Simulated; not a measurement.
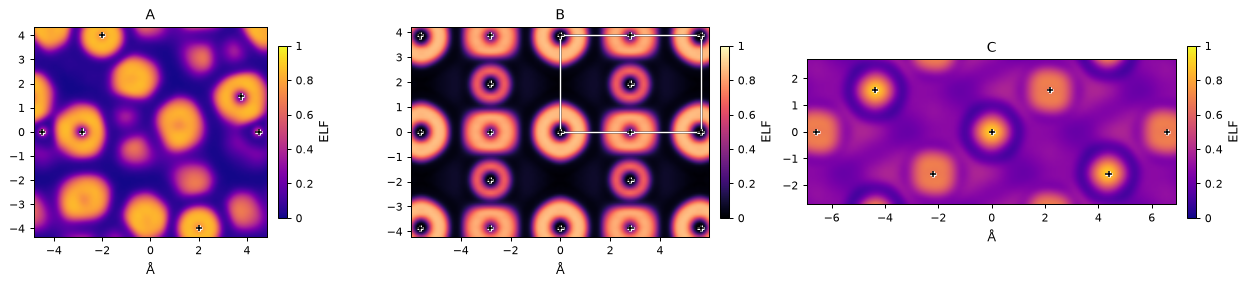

The electron localisation function of 3 systems, each on a plane through atoms (crosses mark nuclei in the plane).

Theory: DFT PBE, scalar-relativistic, plane waves, PAW.

System 1: FePt, the (110) plane of the conventional cell. Space group R-3m; started from the CuPt (L1_1)_166 prototype, which need not be the ambient phase; spin-polarised.

System 2: HfSiO4, the (111) plane of the conventional cell. Space group I4₁/amd.

System 3: SrTiO3, the (100) plane of the conventional cell. Space group Cmmm; a cell that goes back to a database of computed crystals (as listed there, or changed since), not necessarily the ambient phase; computed pressure about 4 GPa in this cell; computed without spin polarisation.

```yaml
crystal:
  lattice:
    - [0.00000, 5.47009, 0.00002]
    - [0.00000, -0.00002, -5.63007]
    - [-3.86794, 0.00000, 0.00000]
  atoms:
    - { symbol: Sr, position: [0.50000, 0.50000, 0.00000] }
    - { symbol: Sr, position: [0.00000, 0.00000, 0.00000] }
    - { symbol: Ti, position: [0.00000, 0.50000, 0.50000] }
    - { symbol: Ti, position: [0.50000, 0.00000, 0.50000] }
    - { symbol: O, position: [0.25000, 0.75000, 0.50000] }
    - { symbol: O, position: [0.75000, 0.25000, 0.50000] }
    - { symbol: O, position: [0.00000, 0.50000, 0.00000] }
    - { symbol: O, position: [0.50000, 0.00000, 0.00000] }
    - { symbol: O, position: [0.75000, 0.75000, 0.50000] }
    - { symbol: O, position: [0.25000, 0.25000, 0.50000] }
```

Q: Match each panel to its system.

A: Panel A is system 2, HfSiO4: the plane holds Hf, Si and O. Si–O (1.64 Å): the ELF peaks at about 0.85 between the atoms; a shared but strongly polarised pair. Panel B is system 3, SrTiO3: the plane holds Sr, Ti and O. Ti–O (1.93 Å): the ELF peaks at about 0.85 in the valence shell of O, 0.6 Å from its nucleus, and is about 0.20 at the midpoint: no shared electron pair shows on this line. Panel C is system 1, FePt: the plane holds Fe and Pt. Fe–Pt (2.70 Å): the ELF is about 0.30 at the midpoint.

Wall-clock times: PBE single point (12 atoms), 53 s on 2 threads; PBE cell relaxation (2 runs, 2 to 5 atoms), 10 s to 8.9 min each on 1 to 8 threads. They ran on various Arm Neoverse processors. Launch command of the longest: `dft run input.yaml --threads 1 --pin off --max-ram 2560MiB --backend cpu --events-out ev --progress --plain --runs-dir out`. This isn't a like-for-like benchmark. The hosts were shared, and the program was a development build.
